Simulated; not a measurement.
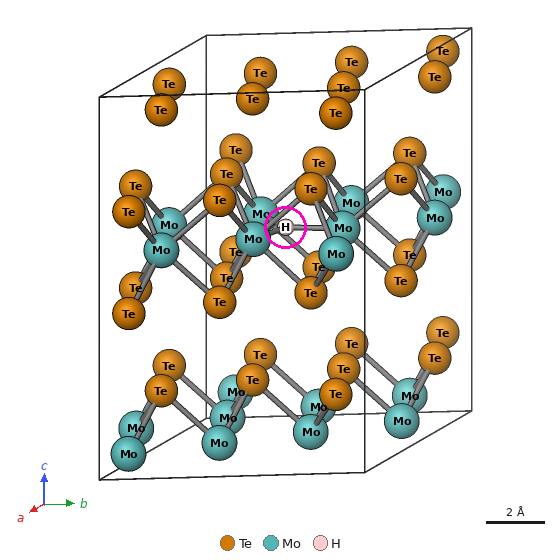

Shown here is a ball-and-stick view of the crystal, taken slightly off an axis. The edges of the supercell are marked. The host is Te2Mo, in a cell of 42 sites, and the cell carries a charge of -1. A ring marks the defect's site.

> Name the defect and give its surroundings.

An interstitial hydrogen atom. It is bonded to three Mo in a trigonal planar arrangement at about 2.0 Å.

The atoms were relaxed in the host's cell with the program, DFT PBE+D3(BJ), scalar-relativistic, plane waves, PAW.

Cost: the PBE+D3(BJ) relaxation behind this took 1.7 min on 4 threads of Intel Xeon 6975P-C (Granite Rapids). Shared machine; development build.
